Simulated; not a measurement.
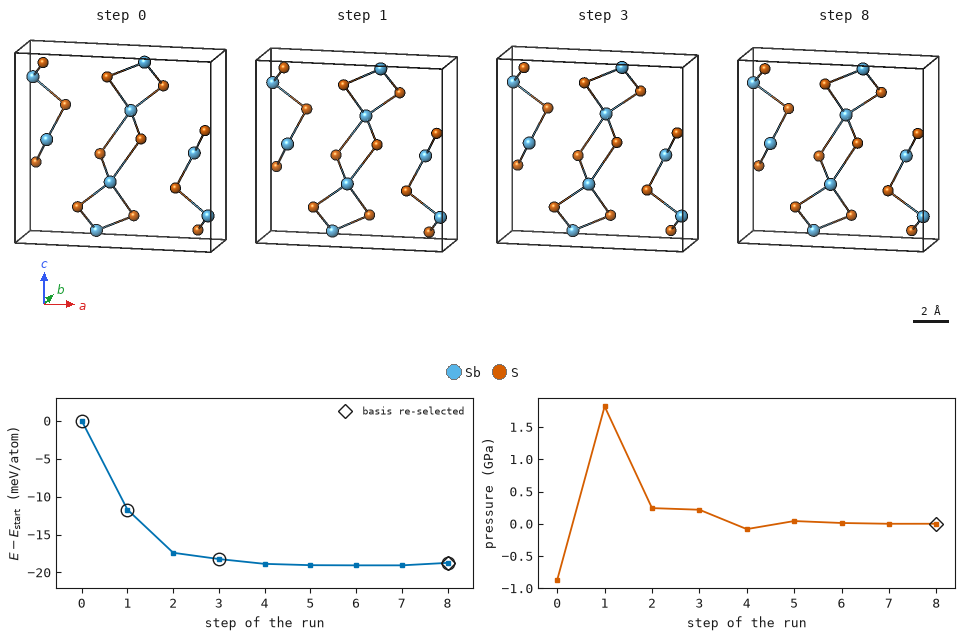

Frames of a relaxation of crystalline Sb2S3 (built on the database structure type), marked on the history of the run. Style: ball-and-stick. Shown: the cell of the calculation, from a free direction.

Computed with an electronic-structure code, DFT, PBE-D3(BJ), plane waves, PAW.

The input:
```yaml
crystal:
  lattice:
    - [11.80011845, 0.0, 0.0]
    - [0.0, 3.84473291, 0.0]
    - [0.0, 0.0, 11.36714114]
  atoms:
    - { symbol: Sb, position: [0.8573504, 0.75, 0.46558362] }
    - { symbol: Sb, position: [0.1426496, 0.25, 0.53441638] }
    - { symbol: Sb, position: [0.6426496, 0.25, 0.96558362] }
    - { symbol: Sb, position: [0.3573504, 0.75, 0.03441638] }
    - { symbol: Sb, position: [0.9669436, 0.25, 0.17308267] }
    - { symbol: Sb, position: [0.0330564, 0.75, 0.82691733] }
    - { symbol: Sb, position: [0.5330564, 0.75, 0.67308267] }
    - { symbol: Sb, position: [0.4669436, 0.25, 0.32691733] }
    - { symbol: S, position: [0.87592716, 0.75, 0.06146949] }
    - { symbol: S, position: [0.12407284, 0.25, 0.93853051] }
    - { symbol: S, position: [0.62407284, 0.25, 0.56146949] }
    - { symbol: S, position: [0.37592716, 0.75, 0.43853051] }
    - { symbol: S, position: [0.04854145, 0.75, 0.37923204] }
    - { symbol: S, position: [0.95145855, 0.25, 0.62076796] }
    - { symbol: S, position: [0.45145855, 0.25, 0.87923204] }
    - { symbol: S, position: [0.54854145, 0.75, 0.12076796] }
    - { symbol: S, position: [0.30024927, 0.25, 0.18854761] }
    - { symbol: S, position: [0.69975073, 0.75, 0.81145239] }
    - { symbol: S, position: [0.19975073, 0.75, 0.68854761] }
    - { symbol: S, position: [0.80024927, 0.25, 0.31145239] }
kpoints:
  mp_grid: { grid: [2, 6, 2] }
hamiltonian:
  xc: pbe
  dispersion: d3bj
scf:
  occupations: { method: fermi_dirac, width: 0.02 }
relax:
  f_tol: 0.005
  cell: {}
```

What happens along the run?

Answer. Over 7 accepted moves (8 points after the start) the energy falls by 18.7 meV per atom. The largest force component goes from 0.25 to 0.0013 eV/Å. Pressure: −0.87 GPa at the start and 0.00 GPa at the end. The SCF was repeated once at an unchanged geometry on a basis and grid sized afresh for the cell, which shifted the energy by 0.3 meV per atom at most. The largest moves relative to the cell, 0.14 Å, are those of S17, S18, S19 and S20. S19 goes along [2 0 1]. By element the largest moves are S 0.14 Å, Sb 0.13 Å. The drawn cell changes as follows: a 11.800 → 11.177 Å (−5.3 %), b unchanged at 3.845 Å, c 11.367 → 10.934 Å (−3.8 %); the volume changes by −8.9 %. Near-neighbour distances that change, for instance: Sb5–S10 3.248 → 3.018 Å, Sb5–S13 3.180 → 3.016 Å, Sb5–S20 2.519 → 2.570 Å, Sb1–S13 2.460 → 2.502 Å. Among the angles between lasting bonds that change: S10–Sb6–S19 89.0° → 84.6°, Sb2–S19–Sb6 102.2° → 99.9°. The space group stays Pnma (No. 62). Energy changes below include the shifts from bases selected anew. From step 0 to 1: S atoms move most (0.15 Å), volume −10.5 %, energy −11.7 meV per atom. From step 1 to 3: S atoms move most (0.10 Å), volume +2.5 %, energy −6.5 meV per atom. From step 3 to 8: Sb atoms move most (0.06 Å), volume −0.6 %, energy −0.5 meV per atom.

The PBE-D3(BJ) relaxation behind this (20 atoms in its input) took 37 s (wall time) on one NVIDIA H100 GPU, with 2 threads of AMD EPYC 7R13 (Zen 3). The host was shared with other jobs. The program was a development build.
